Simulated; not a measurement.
A series of calculations on MgZn26S27 and related structures

**1. Relaxation**

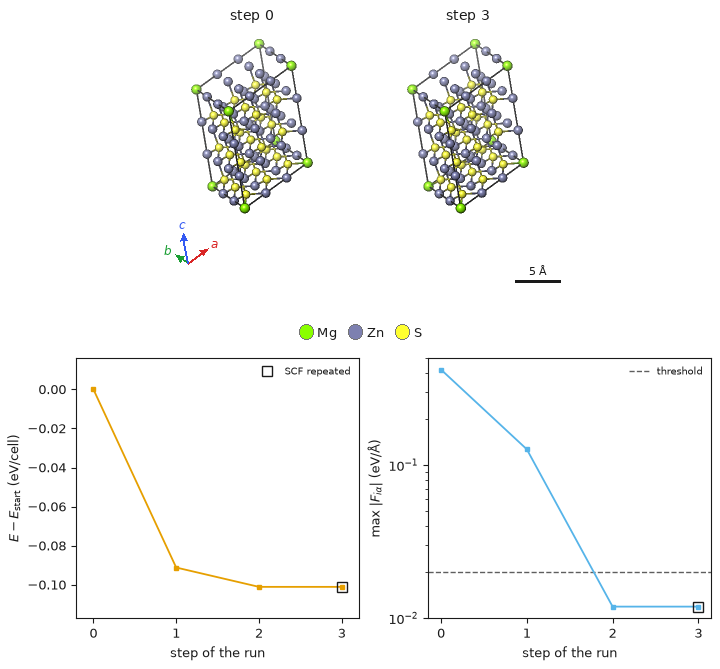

First and last geometry of a relaxation of a defect cell of composition MgZn26S27, with the history of the run. The picture is a ball-and-stick view of the cell of the calculation, seen slightly off an axis.

Method: DFT, PBE, plane-wave PAW, default files, scalar-relativistic, frozen cores. Set-up: plane-wave cutoff 420 eV; k-point mesh 3 × 3 × 3; occupations fermi dirac; smearing width 0.01 eV; no spin polarisation; potentials kind: paw, frozen_core: stored; atoms relaxed in a fixed cell; force threshold 0.02 eV/Å; at most 50 steps.

**Read the history and describe the run.**

It converged. Over 2 accepted moves (3 points after the start) the energy falls by 0.101 eV per cell of the calculation. Largest force component: 0.42 eV/Å at the start, 0.012 eV/Å at the end. 1 step only repeated the SCF at the same geometry. The largest moves, 0.070 Å, are those of S atoms. Largest moves by element: S 0.070 Å, Zn 0.016 Å. Mg stays in place. The lattice vectors keep their values. Near-neighbour distances that change, for instance: Mg–S 2.345 → 2.414 Å, S–Zn 2.345 → 2.335 Å.

**2. Relaxation**

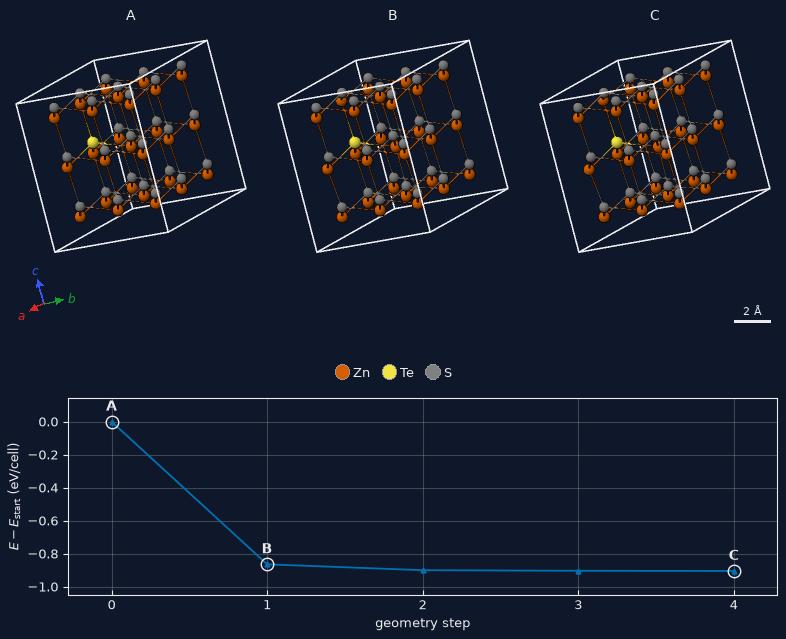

Frames of a relaxation of a defect cell of composition Zn₂₇TeS₂₆, marked on the history of the run. The picture is a ball-and-stick view of the cell of the calculation (origin shifted), seen slightly off an axis.

Level of theory: DFT, PBE, plane-wave PAW, default files, scalar-relativistic, frozen cores. Settings: plane-wave cutoff 420 eV; k-point mesh 3 × 3 × 3; occupations fermi dirac; smearing width 0.01 eV; no spin polarisation; potentials kind: paw, frozen_core: stored; atoms relaxed in a fixed cell; force threshold 0.02 eV/Å; at most 50 steps.

Q: Describe the path.

A: The largest moves, 0.20 Å, are those of Zn atoms. By element the largest moves are Zn 0.20 Å, S 0.04 Å. Te stays in place. The lattice vectors keep their values. Near-neighbour distances that change, for instance: Te–Zn 2.345 → 2.549 Å, S–Zn 2.345 → 2.322 Å. Bond angles that change, for instance: Zn–S–Zn 109.5° → 104.2°, Te–Zn–S 109.5° → 105.1°, S–Zn–S 109.5° → 113.4°. The energy falls by 0.904 eV per cell of the calculation in 4 geometry steps. The largest force component goes from 1.4 to 0.0012 eV/Å. Cost: 3.6 min on 4 threads of Intel(R) Xeon(R) Platinum 8375C CPU @ 2.90GHz (Ice Lake) (shared host), peak memory 6.4 GiB. From step 0 to 1: Zn atoms move most (0.16 Å), energy −0.864 eV per cell of the calculation. From step 1 to 4: Zn atoms move most (0.04 Å), energy −40.1 meV per cell of the calculation.

| step | E − E(0), meV/atom | largest force component, eV/Å |
| --- | --- | --- |
| 0 | 0.00 | 1.3798 |
| 1 | -16.01 | 0.2329 |
| 2 | -16.67 | 0.0515 |
| 3 | -16.73 | 0.0228 |
| 4 | -16.75 | 0.0012 |

**3. Defect**

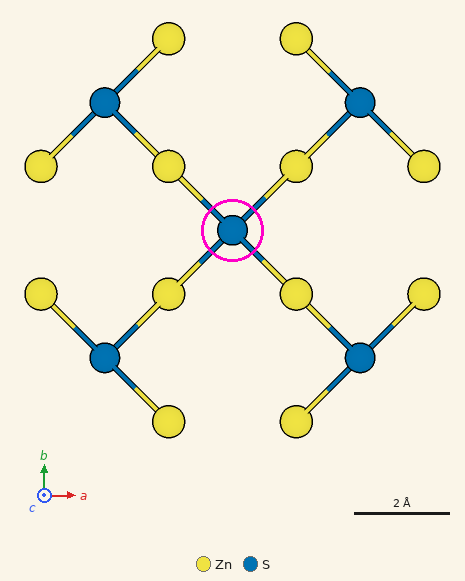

Perfect ZnS. Style: ball-and-stick. Shown: the atoms within 4.6 Å of one point, in a slice 3.4 Å thick across the line of sight, along the c axis.

These are results of an electronic-structure code, DFT, PBE, plane-wave PAW, default files, scalar-relativistic, frozen cores, not measurements. (plane-wave cutoff 420 eV; k-point mesh 3 × 3 × 3; occupations fermi dirac; smearing width 0.01 eV; no spin polarisation) A uniform background neutralises the charged cell. The axes drawn are those of the host's conventional cell.

A sulfur atom is replaced by nitrogen at the ringed place, in charge state −1. The supercell has 54 sites, and the atoms are relaxed at the host's cell.

**How do the neighbours respond?**

In the host the S atom has 4 Zn at 2.34 Å; the N atom ends with 4 Zn at 1.97 Å. Of the host's atoms, a zinc atom moves furthest from its site, by 0.37 Å. Relaxing the atoms from the host's sites lowers the energy by 2.26 eV.

The relaxed defect, seen from the same direction:

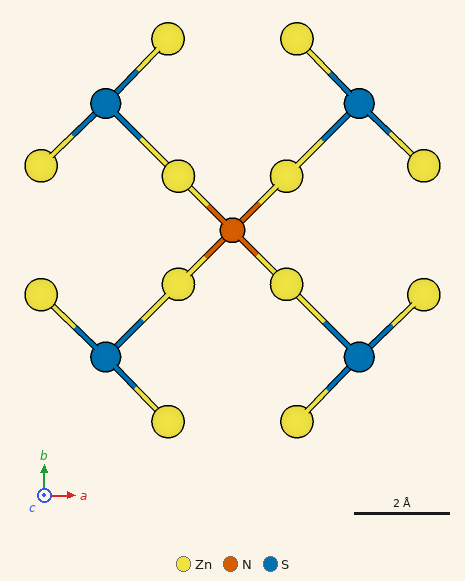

Limits of the set-up: the cell is charged, on a uniform background, and energies carry no finite-size correction.
